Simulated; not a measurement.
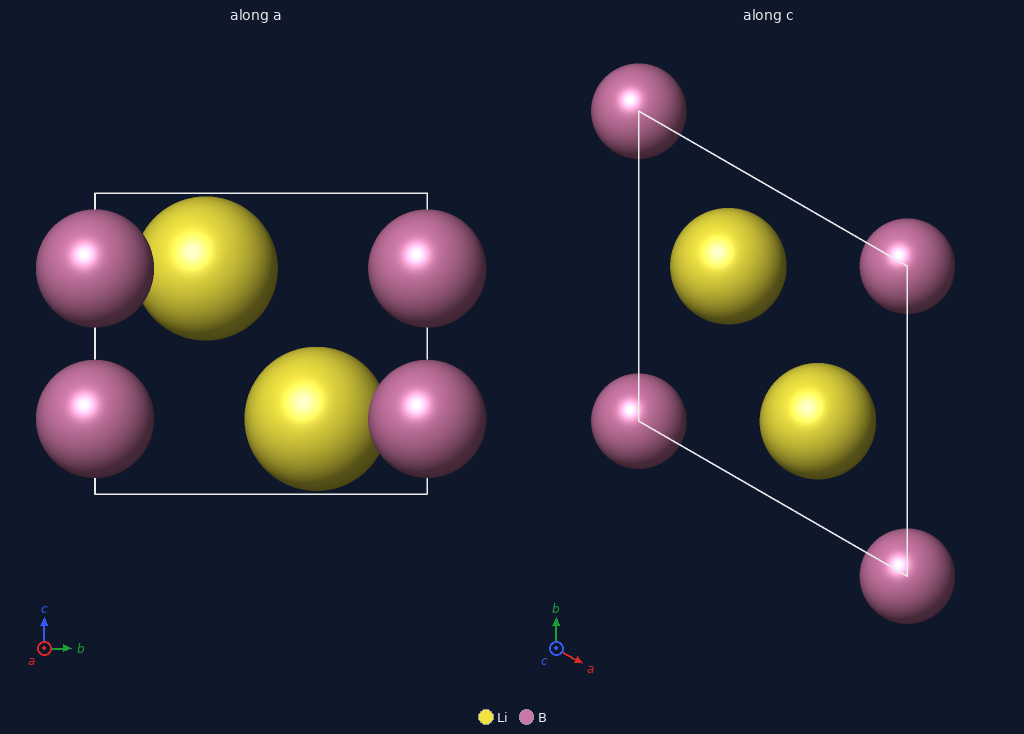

Spheres-only representation of a periodic structure, projected along the a axis and along the c axis. The wireframe shows the conventional unit cell.

LiB, space group P6_3/mmc (No. 194), a = 3.91 Å, b = 3.91 Å, c = 3.06 Å, α = 90.00°, β = 90.00°, γ = 120.00°.

Run with DFT PBE, scalar-relativistic, plane waves, PAW and these settings: wavefunction cutoff 420 eV, k-points on a 12×12×14 grid, Gaussian smearing of 0.1 eV, no spin polarisation.

### Predict the gap.

A metal: bands cross the Fermi level.

### How far is the cell from zero pressure?

The computed pressure is 5.5 GPa (compressed: it would expand). The stress isn't hydrostatic: its largest component is 8.5 GPa in size.

Starting structure: a structure listed in the Materials Project. The cell was then strained or its atoms displaced on purpose. An electronic-structure calculation with the program was run on it.

At this level of theory the cell isn't at rest (compressed, at 5 GPa), so its distances can differ from those at equilibrium, the more so the softer the solid.

Cost: the PBE single point behind this (4 atoms in its input) took 4.5 s of wall time on one thread (processor not recorded). The program was a development build.
